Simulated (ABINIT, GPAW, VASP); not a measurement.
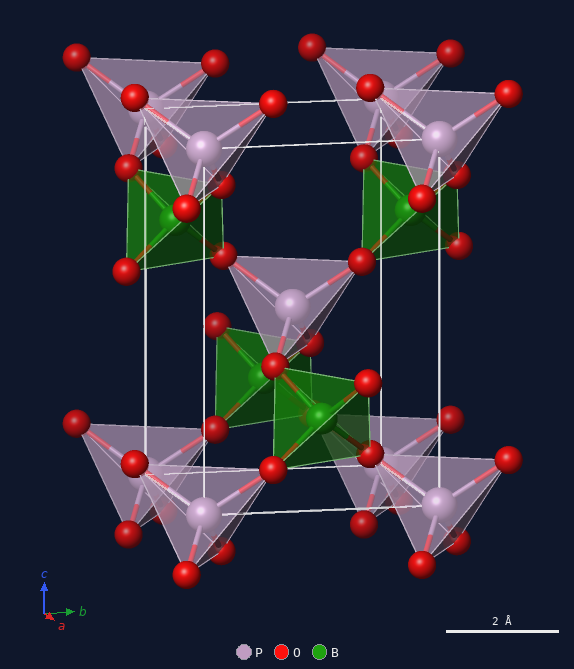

BPO₄, space group I-4 (No. 82), a = 4.332 Å, b = 4.332 Å, c = 6.640 Å, α = 90.00°, β = 90.00°, γ = 90.00°. Crystal structure, polyhedral style, seen slightly off an axis. Atoms at the boundary of the conventional unit cell (the box) are drawn once for each face, edge or corner they touch. A few atoms beyond the faces are included. The cell is a structure as deposited in the Crystallography Open Database.

One fixed geometry in three programs or potential sets. Alike in all runs: functional PBE; k mesh 9 × 9 × 9 on the run's cell of 6 atoms; occupations fermi-dirac, width 0.05 eV; no spin polarisation; no spin-orbit coupling.

| program | gap (eV) | pressure (GPa) |
| --- | --- | --- |
| ABINIT (JTH PAW PBE v2.0) | ? | ? |
| VASP (PBE potentials, release 64 P, O, B) | 7.48 | 7.7 |
| GPAW (PAW data 1.2.1) | 7.55 | 10.2 |

Question: Estimate the row of ABINIT (JTH PAW PBE v2.0).

Answer: A gap of 7.49 eV and a pressure of 8.1 GPa. The other rows span 7.48 to 7.55 eV and 7.7 to 10.2 GPa.

Gaps are the least found on the k-mesh; a mesh with odd divisions misses some points on the zone boundary, so where the band edges lie there the true gap is smaller. Plane-wave pressures hold the error of each finite cutoff.

Wall times with 6 atoms in the input: PBE single point in GPAW, 3.1 min on one thread of Arm Neoverse V2. Time covers all that its run computed. The hosts were shared with other jobs, which can slow a run.
